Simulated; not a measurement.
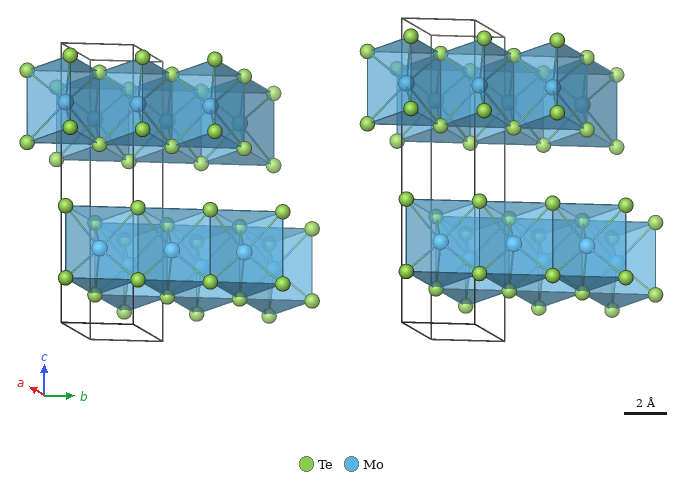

Two geometries of solid Te2Mo (set up in P6_3/mmc), drawn at one scale. One is the start of a relaxation, the other its converged end. A polyhedral model of the cell of the calculation, repeated 2 × 3 × 1 with one cell outlined, seen from a free direction.

The calculation used an electronic-structure code, DFT PBE, scalar-relativistic, plane waves, PAW. Settings: plane-wave cutoff 420 eV; k-point mesh 12 × 12 × 2; occupations gaussian; smearing width 0.02 eV; no spin polarisation; cell and atoms relaxed; force threshold 0.005 eV/Å; at most 80 steps.

### Which of the two is the end point?

The right one is the relaxed one. The largest moves relative to the cell, 0.15 Å, are those of Te atoms. Mo stays in place. Cell: a = b 3.518 → 3.557 Å (+1.1 %), c 13.974 → 15.205 Å (+8.8 %). Volume +11.2 %. Among the contacts that change: Mo–Te 2.716 → 2.736 Å. The space group stays P6_3/mmc (No. 194). The energy falls by 88.4 meV per cell of the calculation in 5 accepted moves (7 points after the start). The largest force component goes from 0.17 to 0.0011 eV/Å. The pressure goes from 2.93 to 0.01 GPa. The line search rejected the trial step at point 1 of the run, counted from 0. At 1 point the geometry stayed and the basis and grid were re-selected for the new cell (energy shift of 3.4 meV per cell of the calculation at most each time).

Limits of the set-up: without a dispersion correction the spacing of layers or molecules that only dispersion holds together is unreliable.

A run of the PBE cell relaxation behind this (6 atoms in its input) needed 44 s of wall time on 2 threads of Intel Xeon 6975P-C (Granite Rapids), with a peak memory of 0.67 GiB. The command was `dft run input.yaml --threads 2 --pin off --max-ram 5120MiB --backend cpu --events-out ev --progress --plain --runs-dir out`. The host was shared with other jobs. The program was a development build.
